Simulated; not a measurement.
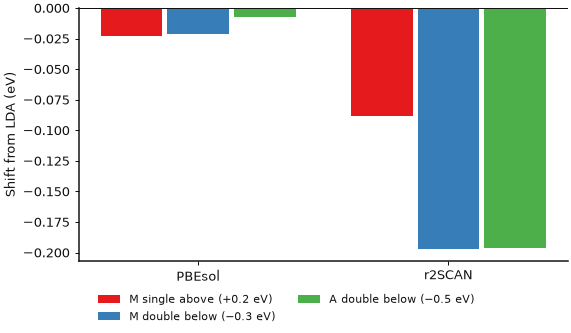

Levels near the Fermi level of CuCl₂, space group P4/mmm, 3 atoms in the cell (a = 4.521 Å, c = 4.318 Å (tetragonal axes)), a metal, by three methods on one cell, as shifts from LDA. Each level is counted from the Fermi level of its run and named by k point, degeneracy (spin aside) and side; the legend gives its LDA energy.

Which method departs most from LDA, and how?

r2SCAN: it moves M single above by −0.09 eV, M double below by −0.20 eV and A double below by −0.20 eV. At these levels the other method stays within 0.02 eV of LDA.

| method | M single above (eV) | M double below (eV) | A double below (eV) |
| --- | --- | --- | --- |
| LDA | 0.20 | −0.29 | −0.51 |
| PBEsol | 0.18 | −0.32 | −0.52 |
| r2SCAN | 0.11 | −0.49 | −0.71 |

Settings. LDA: all-electron LAPW, 6×6×6 k mesh, Fermi-Dirac smearing of 0.05 eV. PBEsol: all-electron LAPW, 6×6×6 k mesh, Fermi-Dirac smearing of 0.05 eV. r2SCAN: all-electron LAPW, 6×6×6 k mesh, Fermi-Dirac smearing of 0.05 eV. No run carries moments or holds spin-orbit coupling.

An odd number of electrons without spin polarisation forces a metal; a magnetic or distorted state may lie lower. The run has no spin polarisation, though such a crystal can be magnetic. Semilocal functionals often make such compounds metallic where correlation or magnetic order opens a gap, which also shifts bond lengths. Most measured crystals of this composition in the Crystallography Open Database have another space group (No. 12). The Fermi levels are those of this mesh and smearing.

Wall times with 3 atoms in the input: LDA band structure, 14 s; PBEsol band structure, 14 s; r2SCAN band structure, 17 s. They ran on 2 threads of Intel Xeon Platinum 8488C (Sapphire Rapids). Launch command: `dft run input.yaml --threads 2 --pin off --max-ram 8192MiB --backend cpu --events-out ev --progress --plain --runs-dir out`. This isn't a like-for-like benchmark. The hosts were shared, and the program was a development build.
